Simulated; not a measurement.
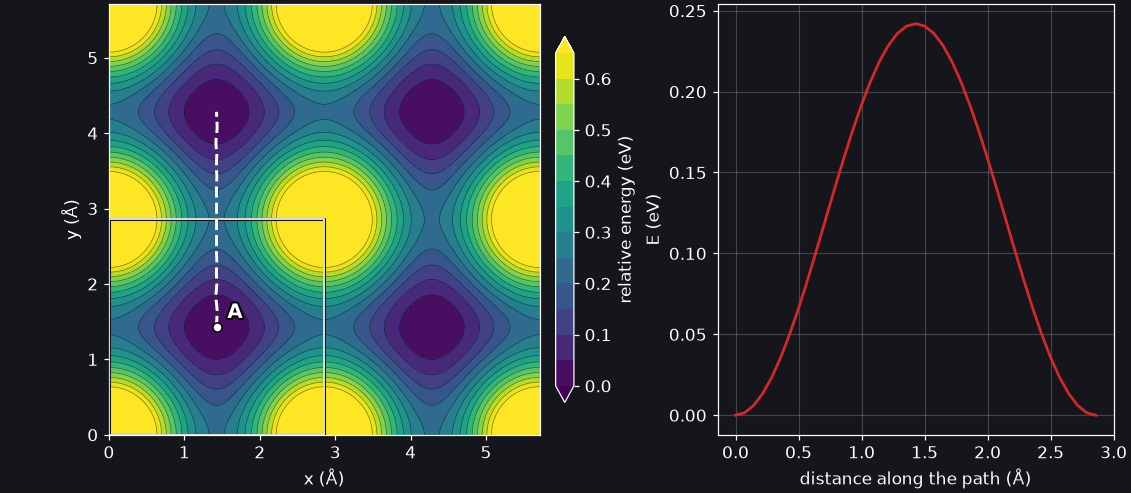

Br on a Ti(100) slab cut from the Fm-3m phase, its upper half relaxed before the scan (12 atoms of substrate and one adsorbate in a 2 × 2 cell). Br is moved over the surface cell at a fixed height above a rigid substrate; the origin of the map has the adsorbate above Ti9; the height is held at 2.20 Å. Places are given modulo a cell vector. The map is drawn in real space over the plane of the surface. The scan uses a 6 × 6 grid; 10 points were computed and 26 follow by symmetry. Places are given in fractions of the 1 × 1 surface cell. All energies are given in eV relative to the lowest grid point. The runs have no spin polarisation, so an open-shell adsorbate far from the surface lies too high. At a fixed height the lowest place need not be the adsorption site. The calculation used DFT PBE+D3(BJ), scalar-relativistic, plane waves, PAW. Settings: cutoff 420 eV, k-mesh 5×5×1, gaussian smearing 0.1 eV, no spin polarisation.

Drawn: filled contours, a line along the lowest path, the outline of one cell of the 2 × 2 shown, one colour for all values above the top of the scale, the energy along the path at the right, the start A. Between grid points the surface is interpolated.

**Describe the path and its barrier.**

The easiest path leads from the well at a fourfold hollow over a second-layer Ti atom, (3/6, 3/6) of the cell vectors to its copy one period on. Its highest point lies about 0.24 eV above the bottom of the first well on the interpolated surface, at a bridge site between two Ti atoms, (3/6, 0/6) of the cell vectors. This is the barrier on the constrained surface; relaxing the other coordinates would change it.

PAW datasets: the set soft_1.

Time and hardware: the run behind this (13 atoms in its input) needed 15 min (wall time) on 2 threads of Intel Xeon at 2.5 GHz (Skylake/Cascade Lake). Launch command: `dft run input.yaml --threads 2 --pin off --max-ram 6144MiB --backend cpu --events-out ev --progress --plain --runs-dir out`. The host was shared with other jobs. The program was a development build.
